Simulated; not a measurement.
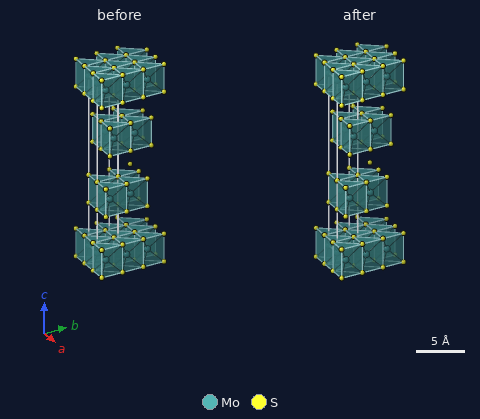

The structure of a crystal of MoS$_{2}$ (set up in R3m) (coarse preliminary run) before (left) and after (right) a relaxation, at one scale.

A polyhedral model of the conventional cell (3 times the calculation's cell), repeated 2 × 2 × 1 with one cell outlined, seen slightly off an axis. Lengths and directions refer to the drawn axes.

Method: DFT PBEsol, scalar-relativistic, plane waves, PAW. (plane-wave cutoff 420 eV; k-point mesh 6 × 6 × 6; occupations gaussian; smearing width 0.1 eV; no spin polarisation; cell and atoms relaxed; force threshold 0.05 eV/Å; at most 80 steps)

> Summarise the run.

The largest moves relative to the cell, 0.031 Å, are those of S atoms. Mo stays in place. The volume changes by +0.4 %, with a = b 3.163 → 3.143 Å (−0.6 %), c 18.370 → 18.681 Å (+1.7 %). Near-neighbour distances that change, for instance: Mo–S 2.365 → 2.392 Å. Among the angles between lasting bonds that change: S–Mo–S 78.9° → 81.3°. The space group stays R3m (No. 160). Over 2 accepted moves (4 points after the start) the energy falls by 17.9 meV per atom. Largest force component: 1 eV/Å at the start, 0.01 eV/Å at the end. Pressure: 4.24 GPa at the start and 0.02 GPa at the end. The line search rejected the trial step at point 1 of the run, counted from 0. At 1 point the geometry stayed and the basis and grid were re-selected for the new cell (energy shift of less than 0.05 meV per atom at most each time). The run took 5.7 s on 2 threads of Intel(R) Xeon(R) 6975P-C (Granite Rapids), with other jobs on the host, peak memory 0.41 GiB.
